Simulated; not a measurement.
System: substitution (removed Al, added Ni) in AlN.

The given structure:
```
CELL_PARAMETERS angstrom
0.00000 2.20160 2.20160
2.20160 0.00000 2.20160
2.20160 2.20160 0.00000
ATOMIC_POSITIONS crystal
Al 0.00000 0.00000 0.00000
N 0.75000 0.75000 0.75000
```

How it was computed, with an electronic-structure code: charge states of a point defect in a periodic supercell, each relaxed, energies over the elements' standard states with the Fermi level at the host's valence band top, point-charge and potential alignment terms added, no band filling term, levels over that top; plane waves with PAW datasets; energies extrapolated to zero smearing. Level: PBE, allowed.

host atoms in supercell 32; wave cutoff 420 eV; k mesh 2×2×2; occupations Gaussian; smearing width 0.01 eV; k shift (0.5, 0.5, 0.5) (mesh steps); start displacement 0.05 Å; defect kind substitution; removed element Al; added element Ni; defect place (0, 0, 0) (fraction of the host cell vector); host gap 3.312 eV; static dielectric xx yy zz (8.66, 8.66, 8.66).

Predict the formation energy of each charge state against the Fermi level.

The stable charge changes at 0.28 eV (+1/0) and 2.13 eV (0/−1) above the valence band top. Of the charges run, the lowest is +1 at the valence band top, 0 at mid-gap and −1 at the conduction band bottom, 3.31 eV higher. With the Fermi level at mid-gap the formation energy is 5.0 eV against the elements' standard states.

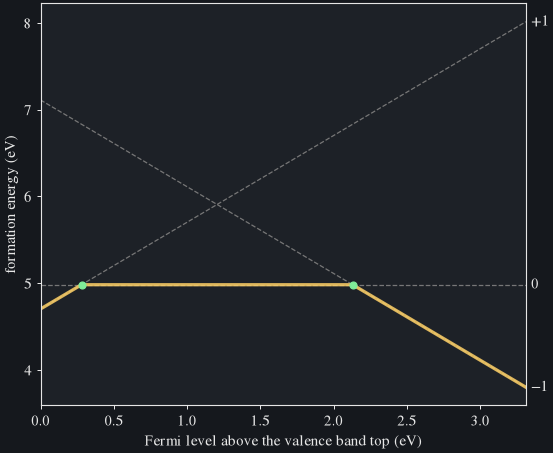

The thick line follows the lowest charge state; the axis spans the host's computed gap.

Limits of the calculation: a crossing between the sampled k points may be missed; another magnetic order may lie lower; charged cell in a neutralising background; coarse k mesh; narrow smearing for a metal; potential alignment in doubt; random start near the defect, other minima possible; small supercell.

Wall time of the runs with 32 atoms in the input: PBE single point, 1.1 s on 4 threads of AMD EPYC 9R45 (Zen 5); PBE relaxation (3 runs), 63 s to 2.5 min each on 4 threads of Arm Neoverse V1. Launch command: `dft run input.yaml --threads 4 --pin off --max-ram 10240MiB --backend cpu --events-out ev --progress --plain --runs-dir out`. The times give a sense of scale, and aren't a controlled comparison. The machines were shared with other jobs. The program was a development build.
